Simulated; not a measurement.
## Electronic structure of Ca3TlN in real space

Input

```
crystal:
  lattice:
    - [5.0190133705, 0.0, 0.0]
    - [0.0, 5.0190133705, 0.0]
    - [0.0, 0.0, 5.0190133705]
  atoms:
    - { symbol: Tl, position: [0.0, 0.0, 0.0] }
    - { symbol: Ca, position: [0.0, 0.5, 0.5] }
    - { symbol: Ca, position: [0.5, 0.0, 0.5] }
    - { symbol: Ca, position: [0.5, 0.5, 0.0] }
    - { symbol: "N", position: [0.5, 0.5, 0.5] }
hamiltonian:
  xc: pbe
  pseudopotentials: { kind: paw }
kpoints:
  mp_grid: { grid: [6, 6, 6] }
scf:
  occupations: { method: fermi_dirac, width: 0.05 }
output:
  forces: true
  stress: true
  eigenvalues: true
  write_density: true
  write_potential: true
  elf: true
  volumetric_format: npy
```

Launched as:

```sh
dft run input.yaml --threads 2 --pin off --max-ram 5120MiB --backend cpu --events-out ev --progress --plain --runs-dir out
```

Below, planes, directions and counts refer to the conventional cell (a = 5.02 Å, b = 5.02 Å, c = 5.02 Å, α = 90.00°, β = 90.00°, γ = 90.00°).

Space group Pm-3m; a cell that goes back to a database of computed crystals (as listed there, or changed since), not necessarily the ambient phase.

These are results of an electronic-structure code, Kohn-Sham DFT of a periodic cell, PBE, built-in PAW, not measurements.

The density is the valence pseudo-density of a PAW calculation; it isn't the true density close to the nuclei.

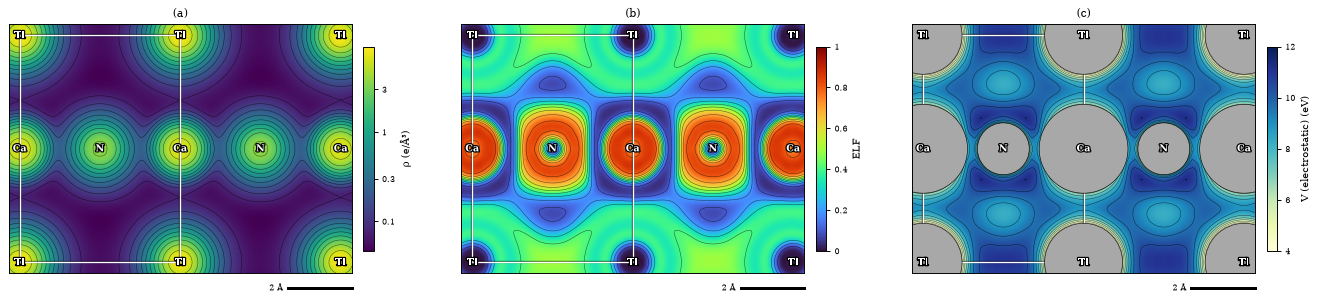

Figure 1. (a) valence charge density (pseudo); (b) ELF; (c) electrostatic potential (local pseudopotential plus Hartree) felt by an electron on the (11̄0) plane of the conventional cell. Grey discs cover the atomic cores in the potential map.

Q: What do the fields say about this system?

A: The section cuts through Tl, Ca and N sites.
Ca–N (2.51 Å): the density is about 0.24 e/Å³ at the midpoint; the ELF peaks at about 0.80 in the valence shell of N, 0.8 Å from its nucleus, and is about 0.15 at the midpoint (no shared electron pair shows on this line).
Ca–Tl (3.55 Å): the density is about 0.09 e/Å³ at the midpoint, with its minimum of 0.08 e/Å³ about 1.5 Å from Ca; the ELF is about 0.35 at the midpoint and 0.05 at its lowest between the atoms; no shared electron pair shows on this line.
Between the atoms the lowest density in this plane is 0.05 e/Å³.
The features right at Ca lie inside the PAW spheres, where the map follows smoothed inner orbitals and isn't to be read closely.
Outside the cores the potential energy rises away from the atoms and is highest about 1.2 Å from the nearest atoms; its zero is arbitrary.

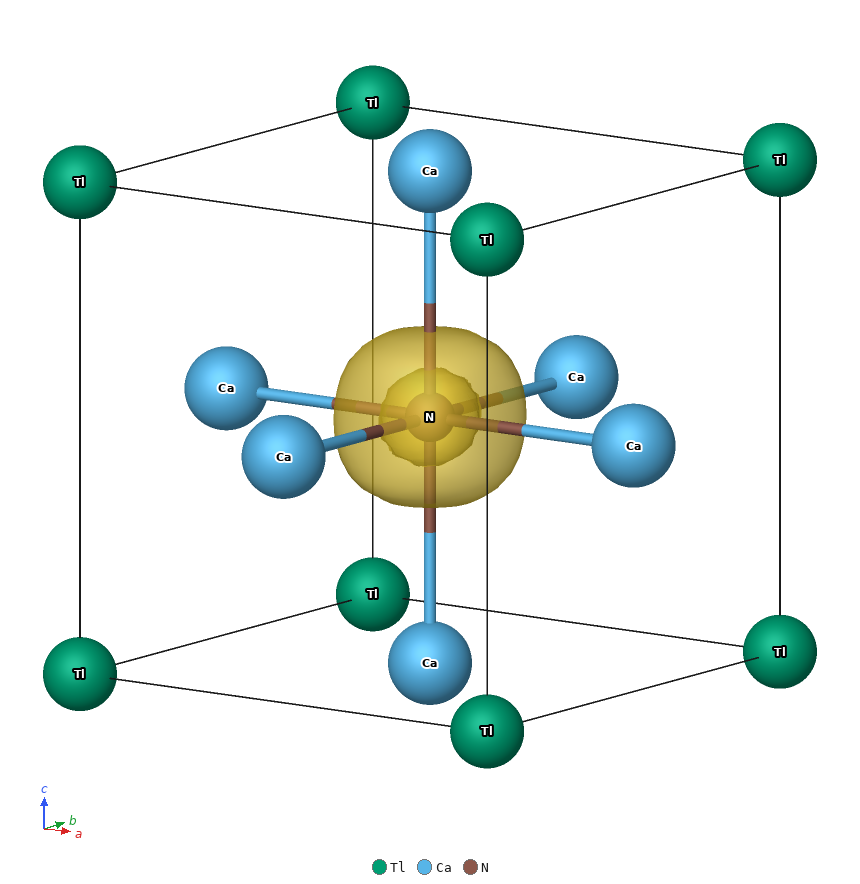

Figure 2. Isosurface of the electron localisation function at 0.75 (yellow), seen at an oblique angle. Core shells and regions of very low density are left out. Sticks mark near contacts.

Q: Where are the electrons localised?

A: The surface consists of one region wrapped around N (its valence shell), counted in one cell of 5 atoms. Regions shared between cells count once.

Q: Does the calculation make it a metal, or give it a gap?

A: It is gapless in this calculation (a metal or semimetal).

The PBE single point behind this (5 atoms in its input) needed 2.8 s (wall time) on 2 threads of Arm Neoverse V1, with a peak memory of 0.4 GiB. The host was shared, and the program was a development build.
